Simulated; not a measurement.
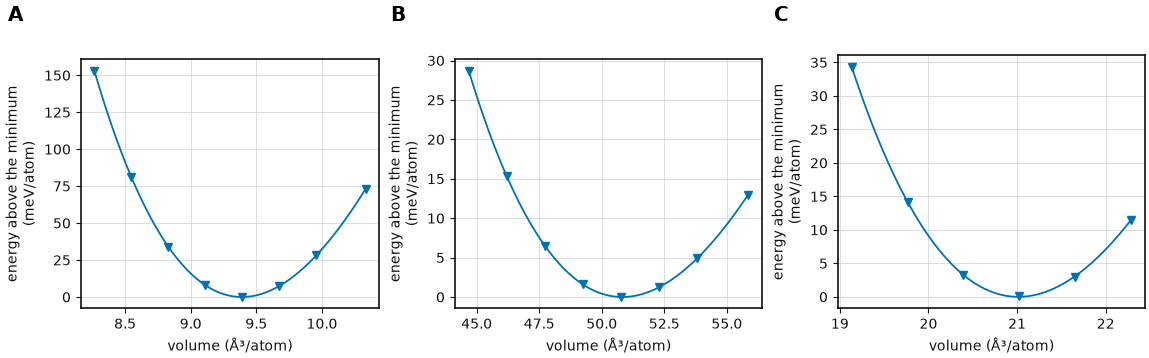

Each panel shows the energy above the minimum against volume for one of these solids: BaCu₂As₂, I4/mmm (No. 139); Cr₂B, I4/mcm (No. 140); Rb₃Sb, P6_3/mmc (No. 194).

Calculation: third-order Birch-Murnaghan fit to density functional energies at scaled volumes of the given relaxed cell, shape and atoms relaxed at each volume (as far as symmetry leaves them free); energies count from the fitted minimum; plane waves with PAW datasets, Γ-centred k mesh. Level: PBE, no spin polarisation.

Question: Which panel belongs to which solid?

Answer: A is Cr₂B (energy above the minimum from 0.0 meV/atom to 153.2 meV/atom, V0 9.391 Å³/atom, B0 292 GPa); B is Rb₃Sb (energy above the minimum from 0.0 meV/atom to 28.7 meV/atom, V0 50.82 Å³/atom, B0 9.88 GPa); C is BaCu₂As₂ (energy above the minimum from 0.1 meV/atom to 34.3 meV/atom, V0 21.01 Å³/atom, B0 53.9 GPa).

For Cr₂B, limits of the calculation: no spin polarisation, a magnetic state may lie lower.

For Rb₃Sb, limits of the calculation: a crossing between the sampled k points may be missed; the gap is small or closes, and spin-orbit coupling could change it; narrow smearing for a metal.

Wall-clock times with 5 to 8 atoms in the input, where recorded: PBE fixed-volume relaxation (19 runs), 24 s to 2.9 min each; PBE cell relaxation (3 runs), 42 s to 2.7 min each. They ran on 2 threads of Arm Neoverse V1 or Arm Neoverse V2. Each time covers all that its run computed. The hosts were shared with other jobs. The program was a development build.
